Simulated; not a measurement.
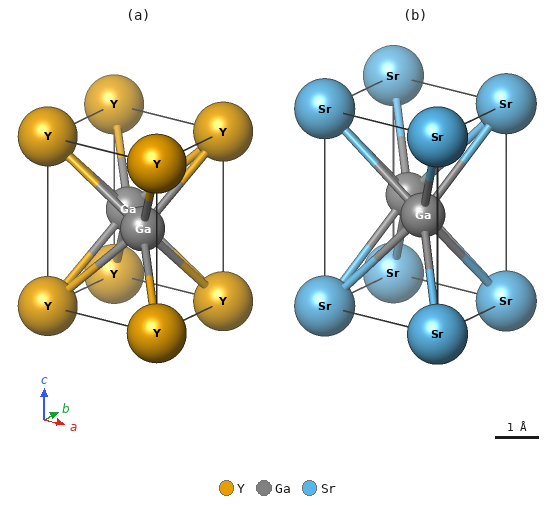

Left: a crystal of YGa$_{2}$ (set up in P6/mmm). Right: the same structure after one change, at the same scale. Style: ball-and-stick. Shown: the cell of the calculation, slightly off an axis.

The calculation used DFT PBE, scalar-relativistic, plane waves, PAW. (plane-wave cutoff 420 eV; k-point mesh 12 × 12 × 10; occupations gaussian; smearing width 0.1 eV; no spin polarisation)

Question: What distinguishes the right structure from the left one?

Answer: Every yttrium atom is replaced by strontium, which gives SrGa₂. Cell and atoms are relaxed again (to zero pressure within 0.1 GPa, forces under 0.01 eV/Å).

Question: And its effect?

Answer: The volume per atom goes from 21.13 to 26.33 Å³. Both are metals. Cell: a = b 4.217 → 4.364 Å (+3.5 %), c 4.116 → 4.789 Å (+16.3 %). Volume +24.6 %. The space group stays P6/mmm (No. 191).

Run times: of two of the runs behind this (PBE cell relaxation; inputs of 3 atoms), the shorter took 25 s of wall time and the longer 73 s, on one thread of Intel Xeon Platinum 8488C (Sapphire Rapids), where recorded. Some hosts were shared, and the program was a development build.
